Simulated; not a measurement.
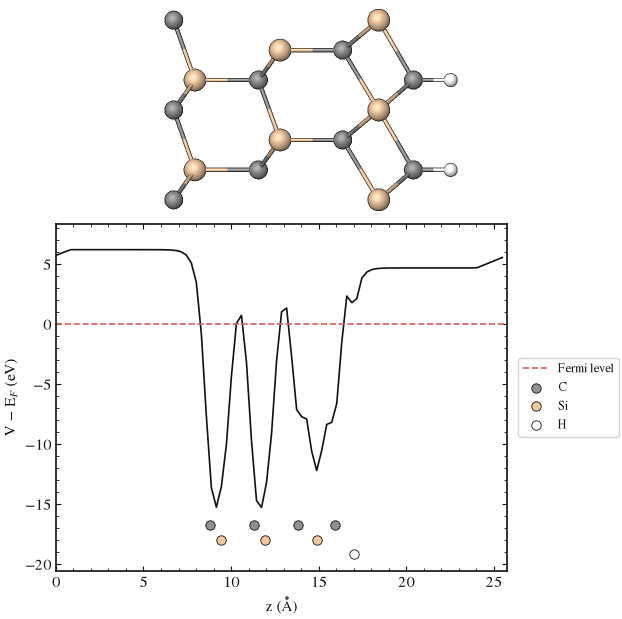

Plane-averaged electrostatic potential energy of an electron across the slab; circles at the bottom mark the heights of the atoms (positions after relaxation). The structure is drawn too.

The input:

```
crystal:
  lattice:
    - [3.0806203227, 0.0, 0.0]
    - [-1.5403101613, 2.6678954589, 0.0]
    - [0.0, 0.0, 25.7594609114]
  atoms:
    - { symbol: C, position: [0.0, 0.0, 0.3299758496] }
    - { symbol: Si, position: [0.3333333333, 0.6666666667, 0.3543874238] }
    - { symbol: C, position: [0.3333333333, 0.6666666667, 0.4276221462] }
    - { symbol: Si, position: [0.6666666667, 0.3333333333, 0.4500812338] }
    - { symbol: C, position: [0.6666666667, 0.3333333333, 0.5266643796] }
    - { symbol: Si, position: [0.0, 0.0, 0.5463685728] }
    - { symbol: C, position: [0.3333333333, 0.6666666667, 0.5688845719], spin: 1.0 }
    - { symbol: H, position: [0.3333333333, 0.6666666667, 0.6115873289] }
basis:
  ecutwfc: 420
kpoints:
  mp_grid: { grid: [9, 9, 1] }
hamiltonian:
  xc: pbesol
scf:
  occupations: { method: gaussian, width: 0.05 }
output:
  forces: true
  eigenvalues: true
  populations: true
magnetization:
  spin_polarized: true
relax:
  adjacent_minimum: "off"
  f_tol: 0.03
  max_steps: 70
  constraints: [{ sites: [0, 1, 2] }]
efield:
  axis: 3
  dipole_correction: true
```

> Read off the work function of each face.

The work function is 4.66 eV at the right face and 6.19 eV at the left.

> How thick are slab and vacuum?

The outermost atoms are 8.2 Å apart, which leaves 17.5 Å of vacuum in a cell 25.8 Å high.

> Do the two faces differ, and what does that say about the slab's dipole?

The vacuum level is 1.52 eV higher at the left than at the right, so the slab carries a dipole along its normal; the ramp in the vacuum, at or near the edge of the plot, is the dipole correction that keeps each side flat.

Time and hardware: the PBEsol relaxation behind this (8 atoms in its input) took 2.6 min of wall time on one thread (processor not recorded). The program was a development build.
